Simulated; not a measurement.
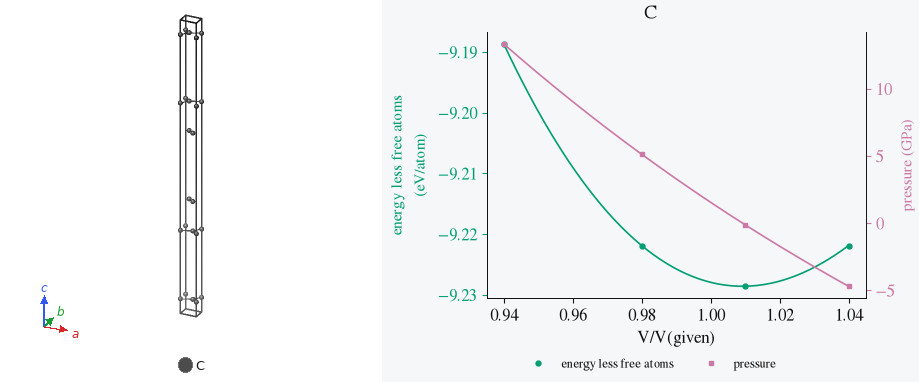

Calculation: periodic Kohn-Sham DFT of a crystal at fixed atoms, scaled to the stated factor times the given cell; pressure positive in compression, energy less spherical unpolarised free atoms. Level: PBE.

```
           setting              value
            method  all-electron LAPW
        relativity             scalar
            k mesh           15×15×15
       occupations        Fermi–Dirac
    smearing width            0.08 eV
basis error target       1 (meV/atom)
           nucleus           Gaussian
```

Cell as given: a = 11.240 Å, b = 11.240 Å, c = 11.240 Å, α = 12.56°, β = 12.56°, γ = 12.56°; 4 atoms.

Figure. Energy less free atoms and pressure against V/V(given) for C, space group R-3m (No. 166). The conventional cell is drawn beside the plot.

V(given) is 14.61 Å³/atom.

The energy less free atoms is −9.1887 eV/atom at V/V(given) 0.94 and −9.2219 eV/atom at 1.04; the lowest computed point is at V/V(given) 1.01 (−9.2286 eV/atom), and no other minimum shows. The pressure falls from 13.3 GPa at V/V(given) 0.94 to −4.7 GPa at 1.04, and changes sign near 1.01.

Keep in mind: the atomic fractions, and in a volume scan the shape, are frozen while scaling, which makes layered, chain and framework solids too stiff.

Run times: 4 timed runs behind this (inputs of 4 atoms) took 3.4 to 3.5 min of wall time each, on one thread of Arm Neoverse V1. Launch command: `dft run input.yaml --threads 1 --pin off --max-ram 4096MiB --backend cpu --events-out ev --progress --plain --runs-dir out`. The hosts were shared, so the times are rough. The program was a development build.
